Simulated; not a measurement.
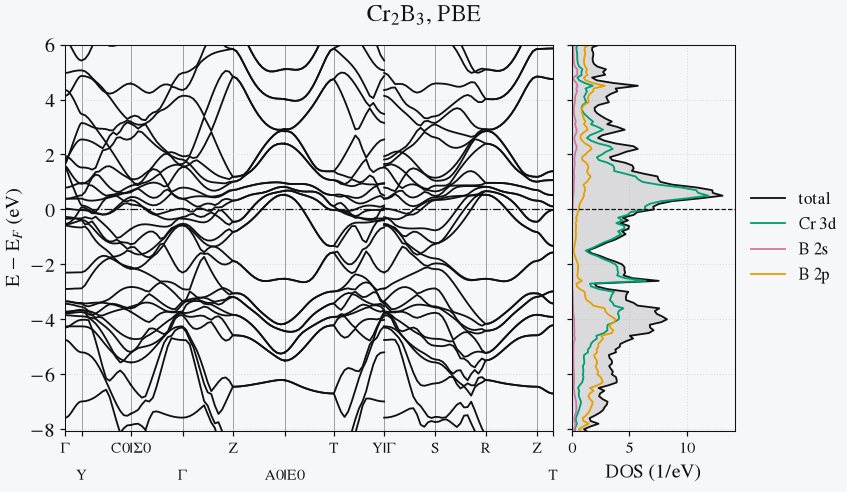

Band structure and density of states of Cr₂B₃, space group Cmcm, 10 atoms in the cell. Level of theory: DFT PBE, scalar-relativistic, plane waves, PAW, no spin polarisation, 14×14×14 k mesh, 420 eV cutoff. Energies are counted from the Fermi level. The partial curves are projected on Löwdin-orthogonalised atomic shells.

A metal: bands cross the Fermi level along this path. The density of states at the Fermi level is about 6.6 per eV and cell (mean within 0.25 eV), or 0.66 per atom. By projected weight, the states within 0.3 eV of the Fermi level are Cr 3d almost alone. Over the range shown, the centre of the Cr 3d weight lies 0.7 eV below the Fermi level, and about 50 % of the shell is filled.

The run has no spin polarisation, so a magnetic state may lie lower.

The PBE single point behind this (10 atoms in its input) took 40 s (wall time) on 4 threads of AMD EPYC 9R45 (Zen 5), with a peak memory of 2.4 GiB. The host was shared with other jobs. The program was a development build.
